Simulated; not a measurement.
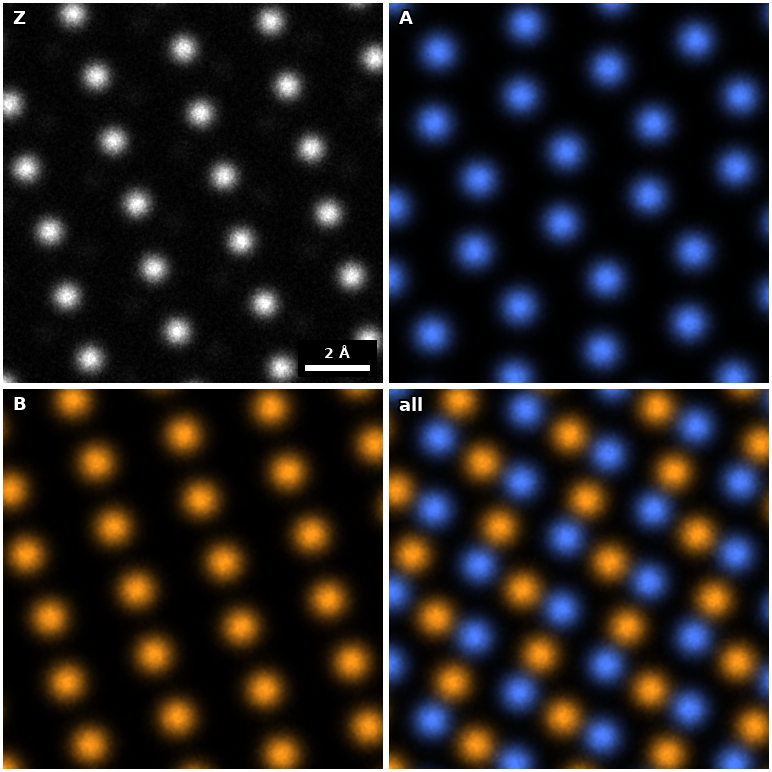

SnO (Pmn2_1, No. 31) along [110]. Panel Z: Simulation: incoherent imaging, intensity Z^1.7 per atom, probe width 0.62 Å, thin sample. The probe carries 15 % of its weight in a tail 2.5 times as wide. Shot noise was added. The other panels are simulated element maps (the number of atoms of one element along the beam, blurred by 0.9 Å, with counting noise; each on its own scale, no channelling); the last overlays them. Model: the geometry given to an electronic-structure calculation, possibly off equilibrium.

```cif
data_structure
_symmetry_space_group_name_H-M 'P 1'
_symmetry_Int_Tables_number 1
_cell_length_a 3.3550
_cell_length_b 5.6741
_cell_length_c 4.2220
_cell_angle_alpha 90.000
_cell_angle_beta 90.000
_cell_angle_gamma 90.000
_cell_volume 80.37
loop_
_atom_site_label
_atom_site_type_symbol
_atom_site_fract_x
_atom_site_fract_y
_atom_site_fract_z
_atom_site_occupancy
Sn1 Sn 0.00000 0.23191 0.51314 1
Sn2 Sn 0.50000 0.76809 0.01314 1
O1 O 0.00000 0.89125 0.73686 1
O2 O 0.50000 0.10875 0.23686 1
```

Question: Which element does each lettered map show?

Answer: A: O, B: Sn. The projected cell (2.89 × 4.22 Å, 90°) holds 4 columns: 2 of Sn and 2 of O. No column is shared by two of the mapped elements.

Run time: the PBE+D3(BJ) single point behind this (4 atoms in its input) took 9.6 s of wall time on one thread (processor not recorded). The program was a development build.
